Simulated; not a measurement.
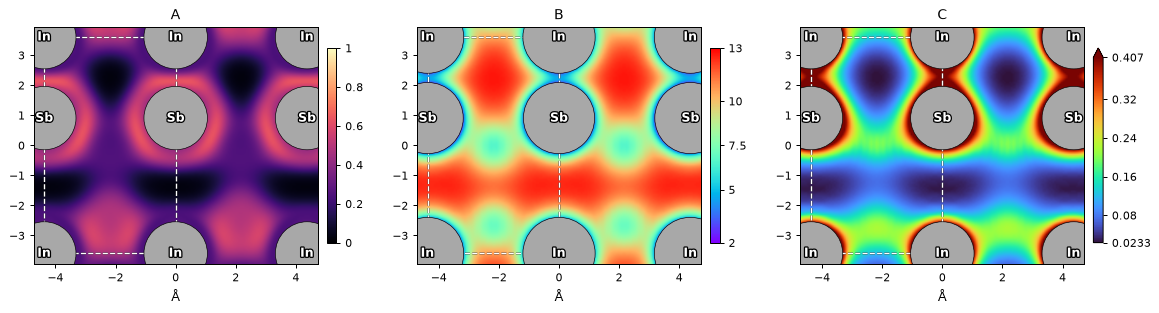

InSb: 3 fields on the (010) plane of the conventional cell, with unlabelled colour scales. Grey discs cover the atomic cores.

Space group Cmc2₁; a structure from a database of computed crystals, not necessarily the ambient phase; changed on purpose from its base cell (shift of Sb3 along [0 1 0], its symmetry partners moved alike: -0.050 A in the relaxed cell; volume per atom at fixed shape 29.7840); not relaxed (largest force 0.5 eV/Å); computed pressure about 9 GPa in this cell; PAW files of the earlier set (soft_1).

All numbers below come from DFT PBEsol, scalar-relativistic, plane waves, PAW.

**The panels show electron localisation function, electrostatic potential energy of an electron and valence pseudo-density in some order. Assign them.**

Panel A: electron localisation function. Panel B: electrostatic potential energy of an electron (low next to the atoms, rising into the space between them). Panel C: valence pseudo-density. From the grid: In–Sb (2.69 Å): ρ is about 0.43 e/Å³ halfway; the ELF peaks at about 0.65 between the atoms.

The PBEsol single point behind this (4 atoms in its input) took 15 s of wall time on 4 threads of Arm Neoverse V2, with a peak memory of 0.65 GiB. Command: `dft run input.yaml --threads 4 --pin off --max-ram 8192MiB --backend cpu --events-out ev --progress --plain --runs-dir out`. The host was shared, so the time is rough. The program was a development build.
